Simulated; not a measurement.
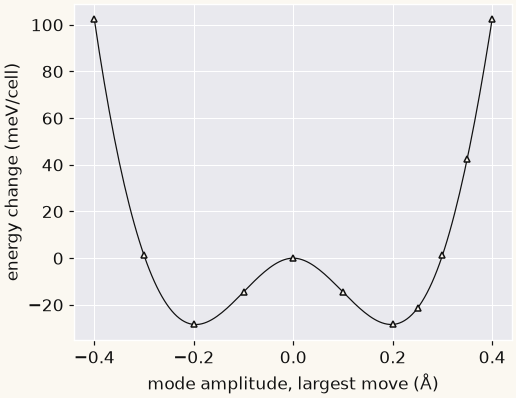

The plot gives the computed energy change against mode amplitude for Pt, space group P6_3/mmc (No. 194).

Starting cell:
```yaml
crystal:
  lattice:
    - [2.73297, 0.00000, 0.00000]
    - [0.00000, 4.73364, 0.00000]
    - [0.00000, 0.00000, 4.76535]
  atoms:
    - { symbol: Pt, position: [0.50000, 0.16667, 0.75000] }
    - { symbol: Pt, position: [0.00000, 0.66667, 0.75000] }
    - { symbol: Pt, position: [0.00000, 0.33333, 0.25000] }
    - { symbol: Pt, position: [0.50000, 0.83333, 0.25000] }
```

Displacement pattern for amplitude 1 (x, y, z for each atom, in the order of the cell):
| atom | x | y | z |
| --- | --- | --- | --- |
| Pt1 | 1.00 | 0.00 | 0.00 |
| Pt2 | 1.00 | 0.00 | 0.00 |
| Pt3 | −1.00 | 0.00 | 0.00 |
| Pt4 | −1.00 | 0.00 | 0.00 |

How it was computed, with an electronic-structure code: a normal mode of the cell frozen into a crystal at growing amplitude, by plane-wave density functional theory with PAW datasets, free energies less that of the undisturbed cell, pressure positive in compression; scalar-relativistic. Level: r2SCAN, no spin polarisation.

```tsv
setting	value
wave cutoff	500 eV
k mesh	22×14×14
occupations	Gaussian
smearing width	0.15 eV
k shift	(0, 0, 0) (mesh steps)
start	relaxed
```

The points at mode amplitude −0.3, −0.1, 0.2 and 0.4 follow from computed ones by symmetry.

From this curve and the settings, what does the calculation give for the force along the mode and pressure at the same points?

The force along the mode goes from 1.35 eV/Å at mode amplitude −0.40 Å to −1.35 eV/Å at 0.40 Å, not monotonically, and changes sign near −0.19 Å, 0.00 Å and 0.19 Å. The pressure goes from 5.924 GPa at mode amplitude −0.40 Å to 5.924 GPa at 0.40 Å, not monotonically, with a low of 0.110 GPa at 0.00 Å.

| mode amplitude, largest move (Å) | force along the mode (eV/Å) | pressure (GPa) |
| --- | --- | --- |
| −0.40 | 1.35 | 5.924 |
| −0.30 | 0.63 | 3.483 |
| −0.20 | 0.01 | 1.593 |
| −0.10 | −0.23 | 0.458 |
| 0.00 | 0.00 | 0.110 |
| 0.10 | 0.23 | 0.458 |
| 0.20 | −0.01 | 1.593 |
| 0.25 | −0.28 | 2.449 |
| 0.30 | −0.63 | 3.483 |
| 0.35 | −1.02 | 4.654 |
| 0.40 | −1.35 | 5.924 |

Run times: 7 of the runs behind this (r2SCAN single point; inputs of 4 atoms) took 58 to 71 s of wall time each (median 70 s), on 2 threads of Intel Xeon 6975P-C (Granite Rapids). Launch command: `dft run input.yaml --threads 2 --pin off --max-ram 5120MiB --backend cpu --events-out ev --progress --plain --runs-dir out`. The hosts were shared with other jobs. The program was a development build.
